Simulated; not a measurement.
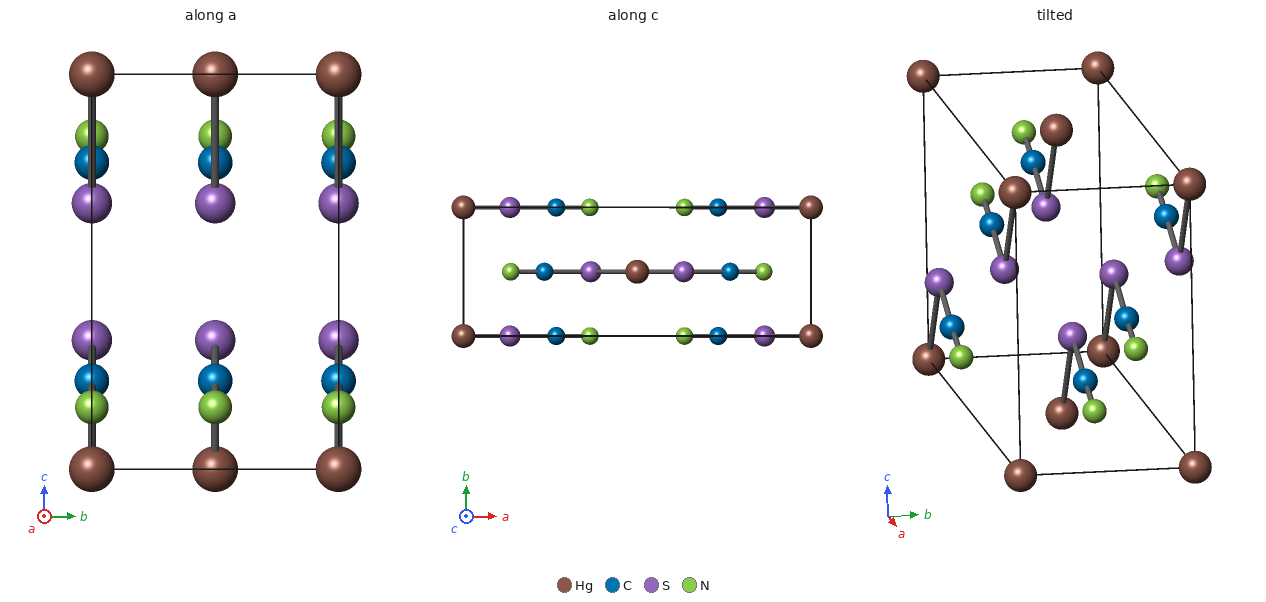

Ball-and-stick model, viewed along the a axis, along the c axis and slightly off an axis. The conventional unit cell is drawn as a box.

Cell parameters: a = 10.88 Å, b = 4.01 Å, c = 6.44 Å, α = 90.00°, β = 95.89°, γ = 90.00°.

Sticks join C–N up to 1.71 Å, C–S up to 2.10 Å, Hg–S up to 3.06 Å (cut-off distances).

### What is the formula unit?

HgC2S2N2. The cell holds 2 Hg, 4 C, 4 S, 4 N, counting shared atoms by their share.

### Lattice type?

Base-centred monoclinic.

### Describe the environment of the C atoms.

Each C has one S and one N in a nearly linear arrangement (about 1.7 Å to S, 1.2 Å to N).

The structure comes from a structure as deposited in the Crystallography Open Database. Relaxation method: unnamed code, DFT PBE+D3(BJ), scalar-relativistic, plane waves, PAW.

Run time: the PBE+D3(BJ) cell relaxation behind this (7 atoms in its input) took 43 s of wall time on 2 threads of Arm Neoverse V2, with a peak memory of 0.53 GiB. The host was shared, so the time is rough. The program was a development build.
